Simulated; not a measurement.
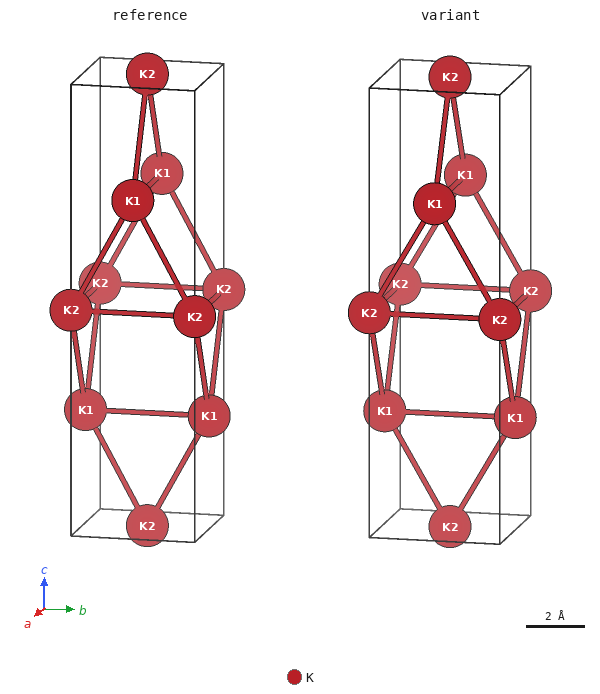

Left: a symmetric starting cell of K. Right: the same structure after one change, at the same scale. Style: ball-and-stick. Shown: the conventional cell (2 times the calculation's cell), slightly off an axis. Lengths and directions refer to the drawn axes.

Computed with DFT PBE, scalar-relativistic, plane waves, PAW. Settings: plane-wave cutoff 420 eV; k-point mesh 14 × 14 × 14; occupations gaussian; smearing width 0.1 eV; no spin polarisation.

### What was changed?

The cell is strained by −0.5 % along c and +5.5 % across it (volume +10.9 %), the atoms keeping their fractional coordinates. No relaxation follows. The starting cell wasn't computed here and needn't be at equilibrium, so the pressure needn't be due to the change alone.

### What does the change do?

The pressure is −0.3 GPa (not all of it need come from the change, since the unchanged cell can be under pressure at this level too). The principal stresses (compression positive) are −0.1 GPa along c and −0.3 GPa across it. All forces vanish by symmetry. Some distances before and after: K–K 4.416 → 4.661 Å, K–K 4.589 → 4.633 Å. The space group stays I4_1/amd (No. 141).

The PBE single point behind this (2 atoms in its input) took 21 s of wall time on one thread (processor not recorded). The program was a development build.
